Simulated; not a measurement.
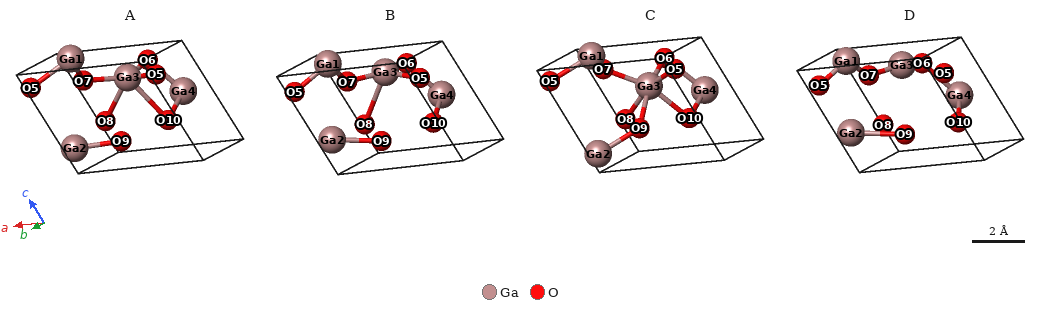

4 geometries from one relaxation of a crystal of Ga₂O₃ (set up in P1), in shuffled order. A ball-and-stick model of the cell of the calculation, reduced to other axes, seen from a free direction. Lengths and directions refer to the drawn axes.

Case: all O atoms moved 0.8 Å in one direction; relaxed back.

The calculation used DFT LDA, scalar-relativistic, plane waves, PAW. (plane-wave cutoff 420 eV; k-point mesh 6 × 6 × 6; occupations gaussian; smearing width 0.05 eV; no spin polarisation; cell and atoms relaxed; force threshold 0.01 eV/Å; at most 80 steps)

### Put them in the order of the run, from the start to the converged end.

D, B, A, C. They are steps 0, 2, 4, 11, at +2532 meV per atom, +402 meV per atom, +119 meV per atom relative to the last. After 9 accepted moves (11 points after the start) the energy has fallen by 2532 meV per atom. Largest force component: 53 eV/Å at the start, 0.00056 eV/Å at the end. The pressure goes from 113.69 to −0.02 GPa. The SCF was repeated twice at an unchanged geometry on a basis and grid sized afresh for the cell, which shifted the energy by 0.1 meV per atom at most. The largest moves, 0.86 Å, are those of Ga2 and Ga3. Ga3 goes along [0 2 −3]. Largest moves by element: Ga 0.86 Å, O 0.48 Å. The cell doesn't change. Among the contacts that change: Ga2–O7 3.281 → 2.056 Å, Ga3–O10 3.151 → 2.056 Å, Ga2–O5 2.903 → 2.056 Å, Ga2–O6 2.817 → 2.056 Å. New bonds form: Ga1–O10 (2.49 → 2.06 Å), Ga1–O9 (2.48 → 2.06 Å), Ga2–O5 (2.90 → 2.06 Å), Ga2–O6 (2.82 → 2.06 Å). Bond angles that change, for instance: O6–Ga3–O7 149.6° → 103.3°, Ga3–O6–Ga4 130.8° → 94.7°, O8–Ga2–O10 135.5° → 103.3°. The space group (tolerance 0.01 Å) goes from P1 (No. 1) to R-3c (No. 167). Cost: 4.1 min on 2 threads of Intel(R) Xeon(R) Platinum 8488C (Sapphire Rapids), with other jobs on the host, peak memory 0.79 GiB.
